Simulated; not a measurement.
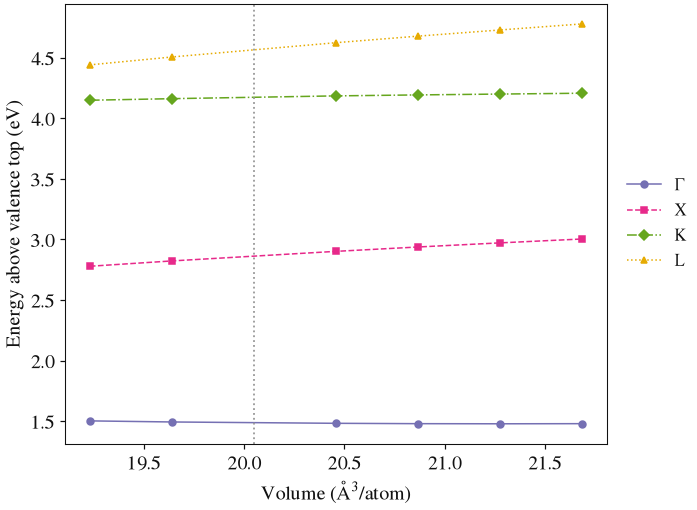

Lowest conduction level at each named k point, counted from the valence-band top at L. One run is left out (dotted line).

System: rocksalt AgCl, space group Fm-3m (No. 225), 2 atoms in the primitive cell. The cell is scaled uniformly. Level of theory: r2SCAN, all-electron LAPW, no spin polarisation, no spin-orbit coupling, 8×8×8 k mesh, Fermi-Dirac smearing of 0.05 eV.

```
       volume  Γ (eV)  X (eV)  K (eV)  L (eV)  pressure (GPa)
19.23 Å³/atom    1.50    2.78    4.15    4.44             6.8
19.64 Å³/atom    1.49    2.82    4.16    4.51             5.1
20.46 Å³/atom    1.48    2.90    4.18    4.62             2.3
20.87 Å³/atom    1.48    2.94    4.19    4.68             1.1
21.28 Å³/atom    1.48    2.97    4.20    4.73             0.1
21.69 Å³/atom    1.48    3.00    4.21    4.78            −0.8
```

Question: What does the missing run, at 20.05 Å³/atom, give?

Answer: Fits through the other points against the logarithm of the volume give 1.49 eV at Γ, 2.86 eV at X, 4.17 eV at K and 4.56 eV at L (straight lines). The run itself gives 1.49, 2.86, 4.17 and 4.57 eV, within 0.01 eV of the estimates.

Question: What are the deformation potentials dE/d ln V?

Answer: Straight lines against ln V have slopes of −0.2 eV at Γ, +1.9 eV at X, +0.5 eV at K and +2.8 eV at L.

Question: Which of these conduction levels is lowest, and does that change?

Answer: The lowest is the one at Γ, over the whole range, so among these points the gap stays indirect.

LDA, GGA and most meta-GGA functionals understate gaps.

Cost: 7 timed runs behind this (r2SCAN single point; inputs of 2 atoms) took 8.4 to 8.6 s of wall time each (median 8.5 s), on one thread of Arm Neoverse V1. Launch command: `dft run input.yaml --threads 1 --pin off --max-ram 3072MiB --backend cpu --events-out ev --progress --plain --runs-dir out`. The hosts were shared, and the program was a development build.
